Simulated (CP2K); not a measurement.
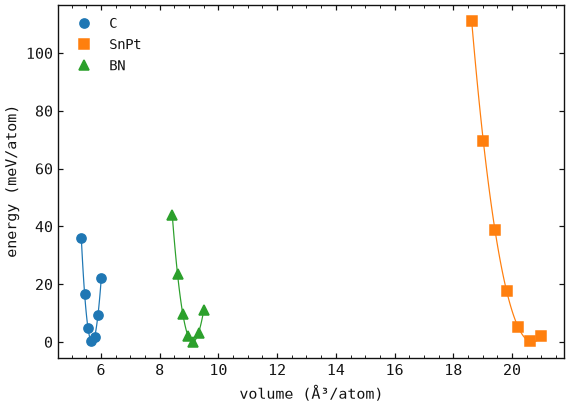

Energy against volume, with one curve for each compound, for BN, C and SnPt (all in space group P6_3/mmc (No. 194)).

Settings that differ: C: k mesh 12×12×7; SnPt: k mesh 8×8×5; BN: k mesh 12×12×4.

The fitted equilibrium volumes, smallest first, are C 5.697, BN 9.124, SnPt 20.694 Å³/atom. The fitted bulk moduli, smallest first, are SnPt 139.2, BN 237.6, C 442.1 GPa.

Calculation (CP2K 2026.2): DFT in Gaussian orbitals with a plane-wave density, no spin polarisation; energies at scaled volumes of the given cell, shape and fractions fixed, counted from the fit's minimum, third-order Birch-Murnaghan fit. Level: PBEsol.

```csv
setting,value
occupations,Fermi–Dirac
smearing width,0.05 eV
potentials,GTH PBE with UZH TZVP basis
density cutoff,6123 eV
```

Caveats: spin-orbit coupling left out, heavy elements (SnPt); the atomic fractions, and in a volume scan the shape, are frozen while scaling, which makes layered, chain and framework solids too stiff.

Cost: 3 timed runs behind this (PBEsol equation of state; inputs of 4 atoms) needed 2.3 to 2.9 min of wall time each, on 3 to 4 threads of Arm Neoverse V1 or Arm Neoverse V2. The hosts were shared, so the times are rough.
